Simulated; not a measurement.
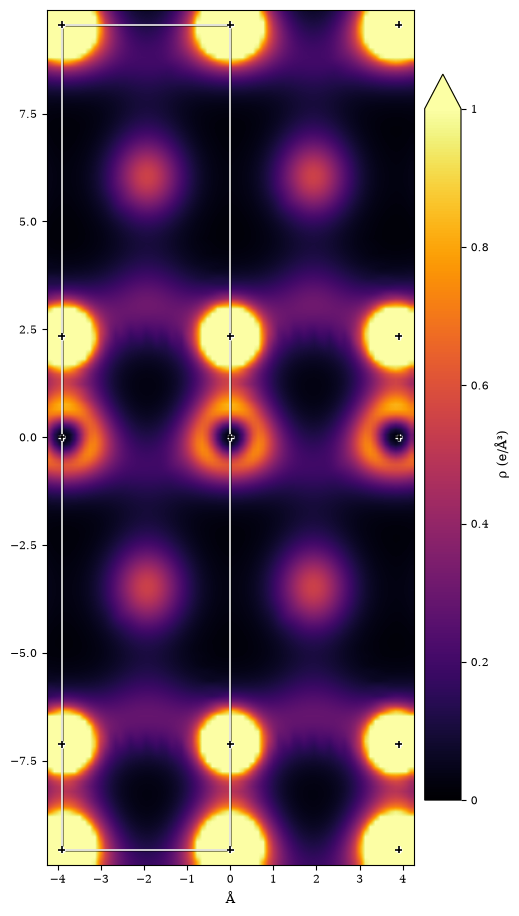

The valence charge density (pseudo) on a plane through atoms (crosses mark nuclei in the plane).

The calculation used an electronic-structure code, Kohn-Sham DFT of a periodic cell, r2SCAN, built-in PAW.

Candidates:
A. Si, a = 6.65 Å, b = 6.65 Å, c = 3.84 Å, α = 90.00°, β = 90.00°, γ = 90.00°. Space group I4/mmm; a cell that goes back to a database of computed crystals (as listed there, or changed since), not necessarily the ambient phase.
B. Ga₂AsP, a = 3.90 Å, b = 3.90 Å, c = 19.12 Å, α = 90.00°, β = 90.00°, γ = 120.00°. Space group R3m; a cell that goes back to a database of computed crystals (as listed there, or changed since), not necessarily the ambient phase.

Question: Which system is this?

Answer: Candidate B: Ga₂AsP on the (010) plane of the conventional cell, which holds As, Ga and P. Ga–P (2.34 Å): ρ at the midpoint is about 0.57 e/Å³. Ga–As (2.44 Å): the density is about 0.51 e/Å³ at the midpoint.

Time and hardware: of two timed runs behind this (inputs of 4 atoms), the shorter took 12 s of wall time and the longer 14 s, on 1 to 2 threads of Intel Xeon 6975P-C (Granite Rapids) or Intel Xeon at 2.3 GHz. The hosts were shared, and the program was a development build.
